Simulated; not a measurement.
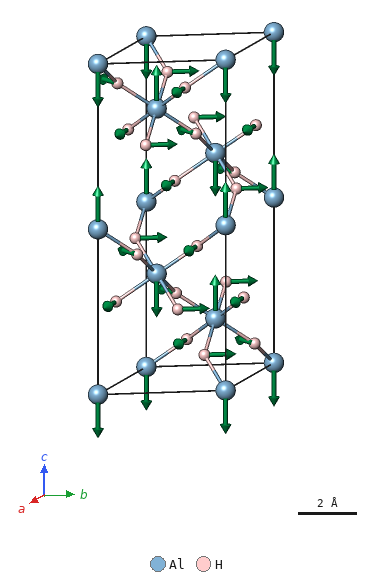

One vibrational mode of crystalline AlH₃ at the zone centre. The green arrows are the displacements of the atoms (eigenvector over the root of the mass), of arbitrary overall length and sign. A ball-and-stick model of the conventional cell (3 times the calculation's cell), seen slightly off an axis. Lengths and directions refer to the drawn axes.

These are results of DFT PBE, scalar-relativistic, plane waves, PAW, not measurements. Set-up: plane-wave cutoff 420 eV; k-point mesh 6 × 6 × 6; occupations fixed; no spin polarisation.

Frequencies are those without the non-analytic (LO–TO) term.

### Describe the mode and give its frequency.

This is the A₁u mode at 367 cm⁻¹, optical level 2 of 14, counted from below, silent by symmetry (neither infrared- nor Raman-active). Atoms of one kind move against one another, with no net shift of any sublattice; it mainly bends the Al–H bonds; the kinetic energy is shared as Al 94 %, H 6 %.

Timing: the PBE phonon run behind this took 3.2 min of wall time on one thread of Arm Neoverse V2, with a peak memory of 0.63 GiB. The host was shared, so the time is rough. The program was a development build.
